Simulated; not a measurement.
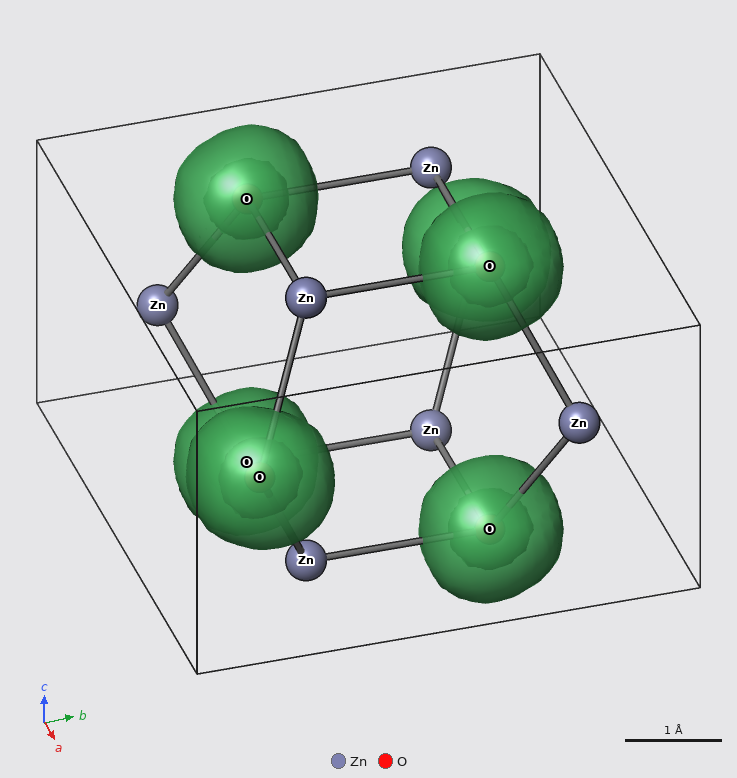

Figure. ZnO. Isosurface of the ELF at 0.75 (green), seen at an oblique angle. Only the valence region is drawn (cores and ρ < 0.01 e/Å³ removed). Sticks mark near contacts.

Space group P4₂/mnm; a cell that goes back to a database of computed crystals (as listed there, or changed since), not necessarily the ambient phase; computed pressure about 5 GPa in this cell.

All numbers below come from DFT PBE, scalar-relativistic, plane waves, PAW.

Core electrons are frozen (PAW), and the valence fields are smoothed inside the atomic spheres.

> Describe the localisation domains.

The ELF exceeds this value in four regions wrapped around O (the valence shell of each), counted in one cell of 8 atoms. Any copies at cell faces, edges or corners count once. Along the contacts the grid gives the following. Zn–O (1.94 Å): the ELF peaks at about 0.85 in the valence shell of O, 0.6 Å from its nucleus, and is about 0.25 at the midpoint (no shared electron pair shows on this line). Zn–O (2.01 Å): the ELF peaks at about 0.85 in the valence shell of O, 0.6 Å from its nucleus, and is about 0.25 at the midpoint; no shared electron pair shows on this line.

> Does the calculation give a band gap?

It is gapped, with a Kohn–Sham gap of 0.81 eV on the k-point mesh, an upper bound to the gap of this method.

Timing: a run of the PBE single point behind this (8 atoms in its input) took 15 s of wall time on 2 threads of Intel Xeon at 2.7 GHz, with a peak memory of 0.5 GiB. Command: `dft run input.yaml --threads 2 --pin off --max-ram 5120MiB --backend cpu --events-out ev --progress --plain --runs-dir out`. The host was shared, so the time is rough. The program was a development build.
